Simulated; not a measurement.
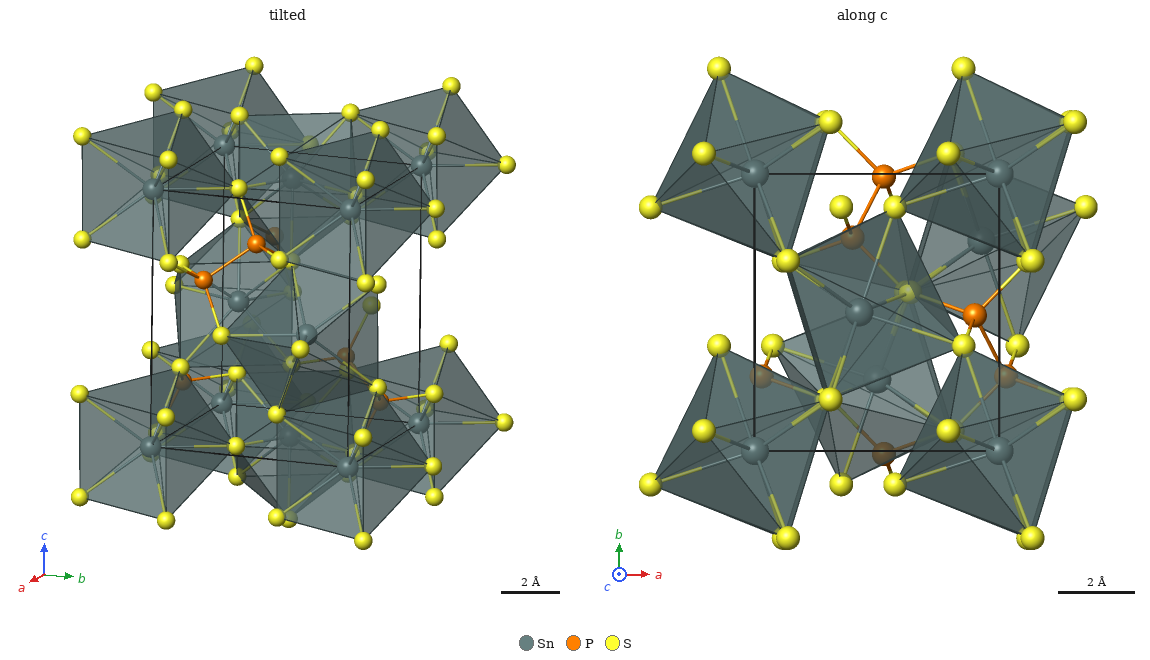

The crystal in a polyhedral representation, seen slightly off an axis and along the c axis. The unit cell is drawn as a box. Some neighbours outside the box are added.

SnPS$_{3}$, a = 6.51 Å, b = 7.38 Å, c = 9.17 Å, α = 90.00°, β = 91.49°, γ = 90.00°.

Level of theory: DFT, PBE-D3(BJ), plane waves, PAW. Settings were a basis cut at 420 eV, k-points about 0.32 Å⁻¹ apart, Fermi-Dirac smearing of 0.02 eV, no spin polarisation.

How large a gap does the method give, if there is one?

A semiconductor at this level, with a gap of 1.58 eV, indirect; the smallest direct gap is 1.80 eV.

The model was built from a structure listed in the Materials Project. This is the structure after a relaxation with the program, DFT, PBE-D3(BJ), plane waves, PAW.

The PBE-D3(BJ) relaxation behind this (20 atoms in its input) took 2.5 min on one NVIDIA H100 GPU, with 2 threads of AMD EPYC 7R13 (Zen 3). The host was shared, so the time is rough. The program was a development build.
